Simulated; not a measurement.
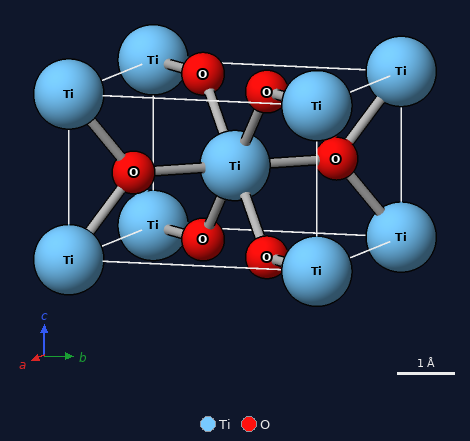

The starting structure (ball-and-stick view of the cell of the calculation, seen slightly off an axis). Near neighbours in the crystal (not all of them lie inside the picture): Ti has 6 O at 1.96 to 2.01 Å; O has 3 Ti at 1.96 to 2.01 Å.

## Run report: TiO$_{2}$, geometry relaxation

The run: geometry relaxation of TiO$_{2}$ (P4₂/mnm, 6 atoms in the cell). Method and program: DFT PBE, scalar-relativistic, plane waves, PAW, no spin polarisation.

The structure was made by swapping elements on the sites of another compound; it need not be a known phase. It belongs to a series of runs on one base structure; here: Sn -> Ti on all its sites, cell and atoms relaxed.

### The program's output
```
Engine: dft, x86_64-unknown-linux-gnu
Pseudopotentials: kind: paw
Pseudopotential: Ti, paw, valence charge 12, recommended cutoff 420 eV (normal), Ti.paw
Pseudopotential: O, paw, valence charge 6, recommended cutoff 420 eV (normal), O.paw
Functional definition: PBE
  parameter kappa = 0.804
  parameter beta = 0.06672455060314922
  exchange = pbe_x(kappa = kappa, mu = beta*pi^2/3)
  correlation = pbe_c(beta = beta)
Crystal: 6 atoms, lattice volume = 63.948 Å³
Basis set: ecut = 420 eV, 1241 PW (Γ), exchange–correlation on 64×64×40 points (8 copies of the dense FFT grid, shifted against one another)
Bands: 30, of which v1, the nominal top of the filled ones, is band 24 counted from 1 (23 counted from 0)
Symmetry: 16 space group operations
Space group: P42/mnm (ITA 136), of the structure as read, at distance tolerance 4.0e-5 Å
k-points: 60 of 360
Non-local potential: Ti, projectors of the file, l = 0: 3, l = 1: 2, l = 2: 3, l = 3: 1
Non-local potential: O, projectors of the file, l = 0: 2, l = 1: 2, l = 2: 1
PAW form: soft (Blöchl's): semilocal exchange-correlation on the pseudo side does not see the compensation charge
PAW one-centre angular grid: Ti, 590 points (default); XC on 64 Gauss nodes
PAW one-centre angular grid: O, 110 points (default); XC on 64 Gauss nodes
Initial density: superposition of atomic densities (neutral atoms: chi_scale 0, normalization atom), corrected by the library's trained network
Initial wavefunctions: pseudopotential atomic-orbital guess
Functional: x = pbe(κ = 0.804, μ = 0.2195149727645171), c = pbe(β = 0.06672455060314922)
SCF iter   1: F=—  HF=-7277.304139 eV  |F-HF|=—  |Δ(HF+E_count)|=         —  Δρ=2.29e-3  dr2=2.22e-3  ethr=1.77e-3  ⟨swp⟩=5.6  Hψ=7343  notcnv=0
preconditioner: auto → Resta (q_TF=auto, 2.601 Å⁻¹)  ε∞=9.0  [insulator: Δε(μ)=1.842 eV  Ē_g=9.286 eV  σ=0.020 eV  W_gap=1.00  n_scr=18 (ndim 8)  ℏωp=26.3 eV  f_vac=0.023  D(μ)=0.00/eV (n_scr^D=0)  ε∞_Penn≈9.0]
SCF iter   2: F=—  HF=-7277.304821 eV  |F-HF|=—  |Δ(HF+E_count)|=   6.82e-4  Δρ=1.41e-3  dr2=7.18e-4  ethr=4.63e-6  ⟨swp⟩=2.5  Hψ=3595  notcnv=0  defer=92
SCF iter   3: F=—  HF=-7277.305005 eV  |F-HF|=—  |Δ(HF+E_count)|=   1.84e-4  Δρ=6.83e-4  dr2=1.50e-4  ethr=1.50e-6  ⟨swp⟩=2.0  Hψ=2692  notcnv=0  defer=92
SCF iter   4: F=—  HF=-7277.305180 eV  |F-HF|=—  |Δ(HF+E_count)|=   1.75e-4  Δρ=2.45e-4  dr2=2.53e-5  ethr=3.13e-7  ⟨swp⟩=2.6  Hψ=2858  notcnv=0  defer=92
SCF iter   5: F=—  HF=-7277.305229 eV  |F-HF|=—  |Δ(HF+E_count)|=   4.96e-5  Δρ=4.86e-5  dr2=1.52e-6  ethr=5.27e-8  ⟨swp⟩=2.0  Hψ=2450  notcnv=0  defer=92
SCF iter   6: F=-7277.305230 eV  HF=-7277.305230 eV  |F-HF|=3.11e-8  |Δ(HF+E_count)|=   7.73e-7  Δρ=8.29e-6  dr2=6.99e-8  ethr=2.08e-10  ⟨swp⟩=6.1  Hψ=8138  notcnv=0
SCF 1 converged in 6 iterations: F = -7277.305230 eV  dr2 = 6.99e-8
  greatest PAW one-centre occupation: 0.999 electrons in one spin orbital (limit 2), on the Ti atom at site 1 (counted from 0), in its partial waves of l = 0
relax step   1: F+E_penalty+E_count = -7277.30523029 eV  Δ(F+E_penalty+E_count) = +0.000e0 eV  max|allowed force component| = 1.220e-2 eV/Å  Δτ_max = 0.0000 Å  P = -0.092 GPa  Ω = 63.948 Å³  (6 SCF iters, dr2 threshold 1.00e-7 eV, accepted)
Crystal: 6 atoms, lattice volume = 63.926 Å³
Initial density: handed on by an earlier stage of this run
Initial wavefunctions: those handed on with the density
iter 1 solved again at ethr=7.01e-9 eV; its pass at ethr=3.10e-3 eV (dr2=3.37e-6 eV) is discarded
SCF iter   1: F=—  HF=-7277.305338 eV  |F-HF|=—  |Δ(HF+E_count)|=         —  Δρ=7.91e-5  dr2=2.34e-6  ethr=7.01e-9  ⟨swp⟩=2.7  Hψ=9657  notcnv=0
preconditioner: auto → Resta (q_TF=auto, 2.601 Å⁻¹)  ε∞=9.0  [insulator: Δε(μ)=1.863 eV  Ē_g=9.304 eV  σ=0.020 eV  W_gap=1.00  n_scr=18 (ndim 8)  ℏωp=26.3 eV  f_vac=0.024  D(μ)=0.00/eV (n_scr^D=0)  ε∞_Penn≈9.0]
SCF iter   2: F=—  HF=-7277.305365 eV  |F-HF|=—  |Δ(HF+E_count)|=   2.64e-5  Δρ=4.41e-5  dr2=8.70e-7  ethr=4.88e-9  ⟨swp⟩=2.0  Hψ=2482  notcnv=0
SCF iter   3: F=—  HF=-7277.305365 eV  |F-HF|=—  |Δ(HF+E_count)|=   7.06e-8  Δρ=2.66e-5  dr2=3.40e-7  ethr=1.81e-9  ⟨swp⟩=2.3  Hψ=2516  notcnv=0
SCF iter   4: F=-7277.305365 eV  HF=-7277.305365 eV  |F-HF|=1.08e-8  |Δ(HF+E_count)|=   4.57e-8  Δρ=4.54e-6  dr2=1.42e-8  ethr=5.60e-11  ⟨swp⟩=2.9  Hψ=6950  notcnv=0
SCF 2 converged in 4 iterations: F = -7277.305365 eV  dr2 = 1.42e-8
relax step   2: F+E_penalty+E_count = -7277.30536472 eV  Δ(F+E_penalty+E_count) = -1.344e-4 eV  max|allowed force component| = 4.528e-3 eV/Å  Δτ_max = 0.0007 Å  P = -0.022 GPa  Ω = 63.926 Å³  energy of the carried Pulay correction = +1.020e-4 eV  (4 SCF iters, dr2 threshold 2.69e-8 eV, accepted)
Initial wavefunctions: pseudopotential atomic-orbital guess (no wavefunctions were taken with the density)
iter 1 solved again at ethr=1.00e-8 eV; its pass at ethr=3.10e-3 eV (dr2=4.81e-6 eV) is discarded
SCF iter   1: F=—  HF=-7277.305284 eV  |F-HF|=—  |Δ(HF+E_count)|=         —  Δρ=6.96e-6  dr2=1.85e-8  ethr=1.00e-8  ⟨swp⟩=3.1  Hψ=12328  notcnv=0
SCF iter   2: F=—  HF=-7277.305310 eV  |F-HF|=—  |Δ(HF+E_count)|=   2.61e-5  Δρ=3.72e-6  dr2=8.43e-9  ethr=3.86e-11  ⟨swp⟩=2.4  Hψ=3279  notcnv=0
SCF iter   3: F=—  HF=-7277.305310 eV  |F-HF|=—  |Δ(HF+E_count)|=   4.82e-9  Δρ=2.40e-6  dr2=4.12e-9  ethr=1.76e-11  ⟨swp⟩=2.2  Hψ=2438  notcnv=0
SCF iter   4: F=—  HF=-7277.305310 eV  |F-HF|=—  |Δ(HF+E_count)|=   3.22e-9  Δρ=1.41e-6  dr2=7.66e-10  ethr=8.58e-12  ⟨swp⟩=2.1  Hψ=2608  notcnv=0
SCF iter   5: F=-7277.305310 eV  HF=-7277.305310 eV  |F-HF|=6.37e-12  |Δ(HF+E_count)|=  6.73e-11  Δρ=6.04e-7  dr2=1.04e-10  ethr=1.00e-12  ⟨swp⟩=2.5  Hψ=6973  notcnv=0
SCF 3 converged in 5 iterations: F = -7277.305310 eV  dr2 = 1.04e-10
relax step   3: F+E_penalty+E_count = -7277.30531010 eV  Δ(F+E_penalty+E_count) = +5.462e-5 eV  max|allowed force component| = 4.536e-3 eV/Å  Δτ_max = 0.0000 Å  P = -0.025 GPa  Ω = 63.926 Å³  stress off target by 6.45e-2 GPa  SCF on the basis re-selected at this cell (its energy is not comparable with the rows above)  (5 SCF iters)
```

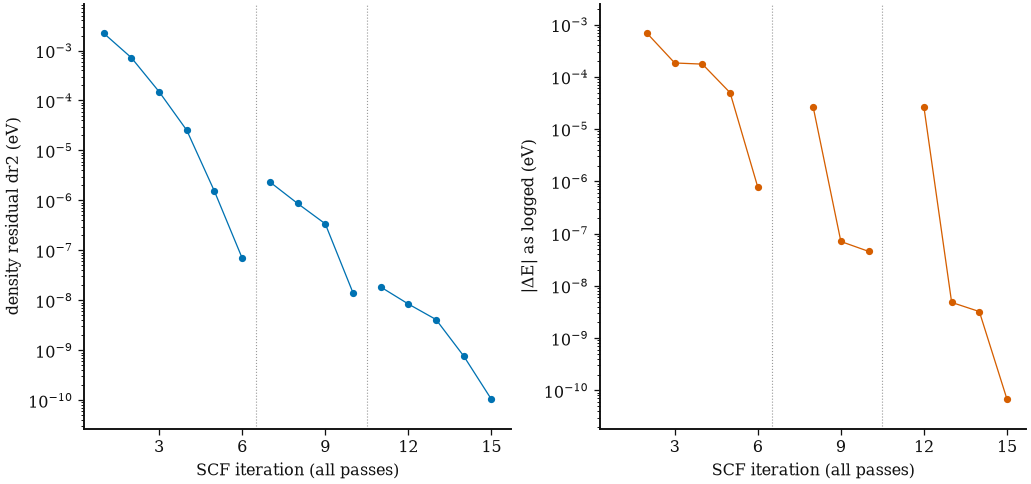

Convergence of the self-consistent field: density residual dr2 and size of the energy change against the SCF iteration. The dotted lines part the SCF passes of the relaxation: geometry steps, rejected trials and re-solves on a re-selected basis. The passes take 6, 4 and 5 iterations.

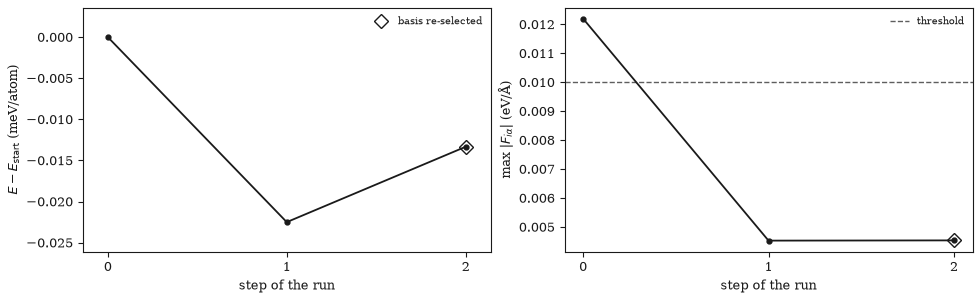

Progress of the relaxation, step by step (the first geometry is step 0 here and step 1 in the log). Over 1 geometry step the energy falls by next to nothing (0.0 meV per atom). Largest force component: 0.012 eV/Å at the start, 0.0045 eV/Å at the end. Pressure: −0.09 GPa at the start and −0.03 GPa at the end. The atoms keep their places relative to the cell (all moves are under 0.005 Å). The space group stays P4_2/mnm (No. 136). A last SCF at the same geometry on a re-selected plane-wave basis shifts the energy by +0.0 meV per atom. (Atoms are counted from 1 in the order of the input.)

```
basis re-selected at this cell: Δ(F+E_penalty+E_count) = +5.462e-5 eV, ΔP = -0.003 GPa vs the last step (what re-selecting the basis moved, of the pressure what is left beyond the Pulay correction that the steps carried, after the strain that the cell walked since its last selection, with what the two solves' SCF thresholds leave and, on support functions, any second-order correction that the steps lacked; it is no measure of the basis error at this ecutwfc). This SCF's stress stands 6.45e-2 GPa from its target on what of the cell is left free (relax.cell.stress_tol is 1.00e-1 GPa) and its largest allowed force component is 4.54e-3 eV/Å (relax.f_tol is 1.00e-2 eV/Å): within both
SCF converged after 5 iterations
Free energy (F): -7277.305310 eV
Harris-Foulkes:  -7277.305310 eV  (|F-HF|=6.37e-12)
Internal energy: -7277.305310 eV  (E = F + TS)
E sigma→0 (E₀):  -7277.305310 eV
Fermi energy:    9.683694 eV
--- Per-component energies (eV) ---
  E_band       = -407.132444
  E_kinetic    = 1244.010502
  E_local      = -3131.742524  (includes V_loc(G=0)·N_el)
  E_nonlocal   = 196.263701
  E_hartree    = 1191.232658
  E_xc         = -492.092511
  E_vxc        = -623.161849  (∫ρ·V_xc dr)
  E_paw        = -2721.451377  (= ΣΔE_a)
  E_vpaw       = -474.977717  (= ΣTr[D̂ρ^β])
  E_aug_tail   = 0.010244  (compensation charges beyond the density's cutoff)
  E_ewald      = -3563.536003
  E_smearing   = -0.000000  (= −TS)
  E_closure    = 0.000000  (closes the sum)
  Σ components = -7277.305310   (vs F -7277.305310, Δ=0.00e0)
--- Forces (eV/Å), atoms counted from 1 ---
  atom   1  Ti     0.00000000    -0.00000000     0.00000000
  atom   2  Ti     0.00000000    -0.00000000     0.00000000
  atom   3  O      0.00453574    -0.00453574     0.00000000
  atom   4  O     -0.00453574     0.00453574     0.00000000
  atom   5  O     -0.00453574    -0.00453574     0.00000000
  atom   6  O      0.00453574     0.00453574     0.00000000
  max |Σ_I F_I| component: 2.60e-18 eV/Å
--- Stress (GPa, compression-positive) ---
       -0.064476       0.000000       0.000000
        0.000000      -0.064476       0.000000
        0.000000       0.000000       0.052817
  P = ⅓ Tr σ = -0.0254 GPa (-0.254 kbar)
--- Band table (eV; the first three rows and the last of 60) ---
  k-point 0: bands = ["-48.1436", "-48.1288", "-24.4411", "-24.4411", "-24.2900", "-24.2900", "-24.2482", "-24.2179", "-9.3187", "-8.1901", "-7.5025", "-7.5025", "3.1173", "3.5528", "4.0237", "5.0507", "5.0507", "6.2507", "6.2507", "6.8771", "8.0952", "8.3277", "8.3277", "8.7524", "10.6150", "10.9004", "11.1707", "11.2449", "11.2449", "12.9911"]
  k-point 1: bands = ["-48.1395", "-48.1254", "-24.4304", "-24.4304", "-24.2902", "-24.2880", "-24.2880", "-24.2620", "-9.2166", "-8.1316", "-7.5497", "-7.5497", "3.2623", "3.6626", "4.1373", "4.9236", "4.9236", "6.4669", "6.4669", "6.5702", "7.6755", "8.1311", "8.1311", "8.7159", "10.8636", "10.9979", "11.0978", "11.3692", "11.3692", "13.1448"]
  k-point 2: bands = ["-48.1286", "-48.1166", "-24.4016", "-24.4016", "-24.3985", "-24.3757", "-24.2833", "-24.2833", "-8.9377", "-7.9872", "-7.6729", "-7.6729", "3.6576", "3.9524", "4.4725", "4.7713", "4.7713", "5.8851", "6.8068", "6.8525", "6.8525", "7.6284", "7.6284", "8.5372", "10.9740", "11.1848", "11.3306", "11.6708", "11.6708", "12.9217"]
  k-point 59: bands = ["-48.0968", "-48.0968", "-24.6675", "-24.6675", "-24.3064", "-24.3064", "-24.2929", "-24.2929", "-8.0774", "-8.0774", "-7.7901", "-7.7901", "4.1987", "4.1987", "4.2994", "4.2994", "5.3228", "5.3228", "6.0483", "6.0483", "7.5489", "7.5489", "8.0870", "8.0870", "11.3093", "11.3093", "11.9252", "11.9252", "11.9629", "11.9629"]
--- Relaxed structure (2 steps of the walk, 2 accepted, 1 SCFs on fresh bases) ---
  F+E_penalty+E_count = -7277.30531010 eV   max|allowed force component| = 4.536e-3 eV/Å   (the final SCF, on the basis selected at the relaxed cell)
  cell:  # Å, volume = 63.9256 Å³
    - [4.644794249953282, 6.99030827879368e-36, 0.0]
    - [6.99030827879368e-36, 4.644794249953282, 0.0]
    - [0.0, 0.0, 2.963069431769748]
  atoms:
    - { symbol: Ti, position: [0.5, 0.5, 0.5] }
    - { symbol: Ti, position: [-5.835812870585413e-21, 6.479053816327754e-37, 0.0] }
    - { symbol: O, position: [0.19480330287772502, 0.805196697122275, 0.5] }
    - { symbol: O, position: [0.805196697122275, 0.19480330287772502, 0.5] }
    - { symbol: O, position: [0.305196697122275, 0.305196697122275, 0.0] }
    - { symbol: O, position: [0.6948033028777251, 0.6948033028777251, 0.0] }
```

### Trajectory as extended XYZ (Å, eV, eV/Å), 3 frames, from step=1 to step=3
```
6
Lattice="4.6446 0.0000 0.0000 0.0000 4.6446 0.0000 0.0000 0.0000 2.9644" Properties=species:S:1:pos:R:3:forces:R:3 step=1 energy=-7277.30523 pressure_GPa=-0.09
Ti    2.3223    2.3223    1.4822    0.0000   0.0000   0.0000
Ti    0.0000    0.0000    0.0000    0.0000   0.0000   0.0000
O     0.9043    3.7403    1.4822    0.0122  -0.0122   0.0000
O     3.7403    0.9043    1.4822   -0.0122   0.0122   0.0000
O     1.4180    1.4180    0.0000   -0.0122  -0.0122   0.0000
O     3.2266    3.2266    0.0000    0.0122   0.0122   0.0000
6
Lattice="4.6448 0.0000 0.0000 0.0000 4.6448 0.0000 0.0000 0.0000 2.9631" Properties=species:S:1:pos:R:3:forces:R:3 step=2 energy=-7277.30537 pressure_GPa=-0.02
Ti    2.3224    2.3224    1.4815    0.0000   0.0000   0.0000
Ti    0.0000    0.0000    0.0000    0.0000   0.0000   0.0000
O     0.9048    3.7400    1.4815    0.0045  -0.0045   0.0000
O     3.7400    0.9048    1.4815   -0.0045   0.0045   0.0000
O     1.4176    1.4176    0.0000   -0.0045  -0.0045   0.0000
O     3.2272    3.2272    0.0000    0.0045   0.0045   0.0000
6
Lattice="4.6448 0.0000 0.0000 0.0000 4.6448 0.0000 0.0000 0.0000 2.9631" Properties=species:S:1:pos:R:3:forces:R:3 step=3 energy=-7277.30531 pressure_GPa=-0.03
Ti    2.3224    2.3224    1.4815    0.0000   0.0000   0.0000
Ti    0.0000    0.0000    0.0000    0.0000   0.0000   0.0000
O     0.9048    3.7400    1.4815    0.0045  -0.0045   0.0000
O     3.7400    0.9048    1.4815   -0.0045   0.0045   0.0000
O     1.4176    1.4176    0.0000   -0.0045  -0.0045   0.0000
O     3.2272    3.2272    0.0000    0.0045   0.0045   0.0000
```

The run was set up as follows.

### Input file
```yaml
crystal:
  lattice:
    - [4.6446064864, 0.0, 0.0]
    - [0.0, 4.6446064864, 0.0]
    - [0.0, 0.0, 2.9643635156]
  atoms:
    - { symbol: Ti, position: [0.5, 0.5, 0.5] }
    - { symbol: Ti, position: [0.0, 0.0, 0.0] }
    - { symbol: O, position: [0.1947010488, 0.8052989512, 0.5] }
    - { symbol: O, position: [0.8052989512, 0.1947010488, 0.5] }
    - { symbol: O, position: [0.3052989512, 0.3052989512, 0.0] }
    - { symbol: O, position: [0.6947010488, 0.6947010488, 0.0] }
basis:
  ecutwfc: 420
kpoints:
  mp_grid: { grid: [6, 6, 10] }
hamiltonian:
  xc: pbe
scf:
  occupations: { method: gaussian, width: 0.02 }
output:
  forces: true
  stress: true
  eigenvalues: true
relax:
  adjacent_minimum: "off"
  f_tol: 0.01
  max_steps: 60
  cell: { stress_tol: 0.1 }
```

Run as:
```bash
dft run input.yaml --threads 2 --pin off --max-ram 5120MiB --backend cpu --events-out ev --progress --plain --runs-dir out
```

### Key numbers

- outcome: converged
- space group (tolerance 0.01 Å): P4₂/mnm (136)
- electrons treated: 48
- free energy: −7277.3053 eV
- Fermi energy: 9.684 eV
- gap on the k-point mesh: 1.86 eV
- pressure: −0.03 GPa
- final volume: 63.93 Å³
- largest force (length of the vector) at the end: 0.006 eV/Å
- final cell: a = 4.645 Å, b = 4.645 Å, c = 2.963 Å, α = 90.00°, β = 90.00°, γ = 90.00°
- hardware: 2 threads of Intel Xeon (Granite Rapids), 192 GiB of memory available, shared host
- wall time: 5.5 s (CPU time 11 s)
- peak memory: 0.45 GiB
